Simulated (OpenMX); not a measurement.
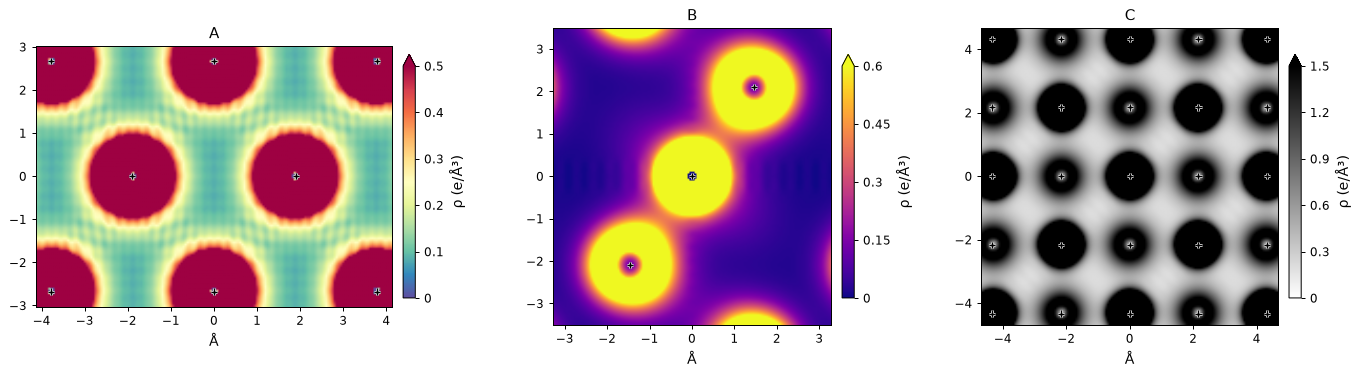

The valence charge density (pseudo) of 3 systems, each on a plane through atoms (crosses mark nuclei in the plane).

Computed with Kohn-Sham DFT of a periodic cell, PBE, OpenMX 2013 PBE set in OpenMX 3.8.5.

System 1: TiC, the (010) plane of the conventional cell. Space group Fm-3m; a cell that goes back to a database of computed crystals (as listed there, or changed since), not necessarily the ambient phase.

```
Ti C
1.0
     4.33144    0.00000    0.00000
     0.00000    4.33144    0.00000
     0.00000    0.00000    4.33144
Ti C
4 4
Direct
  0.00000 0.00000 0.00000
  0.50000 0.50000 0.00000
  0.50000 0.00000 0.50000
  0.00000 0.50000 0.50000
  0.50000 0.00000 0.00000
  0.00000 0.50000 0.00000
  0.00000 0.00000 0.50000
  0.50000 0.50000 0.50000
```

System 2: SnS₂, the (110) plane of the conventional cell. Space group P-3m1; not relaxed (largest force 0.7 eV/Å); computed pressure about 7 GPa in this cell.

```
Sn S
1.0
     3.63900    0.00000    0.00000
    -1.81950    3.15147    0.00000
     0.00000    0.00000    5.86800
Sn S
1 2
Direct
  0.00000 0.00000 0.00000
  0.66667 0.33333 0.75000
  0.33333 0.66667 0.25000
```

System 3: Sn, the (110) plane of the conventional cell. Space group Im-3m; a cell that goes back to a database of computed crystals (as listed there, or changed since), not necessarily the ambient phase; computed pressure about −7 GPa in this cell.

```
CELL_PARAMETERS angstrom
3.78930 0.00000 0.00000
0.00000 3.78930 0.00000
0.00000 0.00000 3.78930
ATOMIC_POSITIONS crystal
Sn 0.00000 0.00000 0.00000
Sn 0.50000 0.50000 0.50000
```

> Which map belongs to which system?

Panel A is system 3, Sn: the plane holds Sn. Sn–Sn (3.28 Å): ρ at the midpoint is about 0.16 e/Å³. Panel B is system 2, SnS₂: the plane holds Sn and S. Sn–S (2.56 Å): ρ is about 0.42 e/Å³ halfway. Panel C is system 1, TiC: the plane holds Ti and C. Ti–C (2.17 Å): ρ at the midpoint is about 0.49 e/Å³.

Wall time of the runs: PBE single point, 57 s; PBE band structure (2 runs, 2 to 3 atoms), 2 to 3.3 min each. They ran on one thread of various AMD EPYC, Arm Neoverse and Intel Xeon processors. Launch command of the longest: `openmx SnS2.dat -nt 1 > SnS2.std`. This isn't a like-for-like benchmark. The hosts were shared with other jobs, which can slow a run.
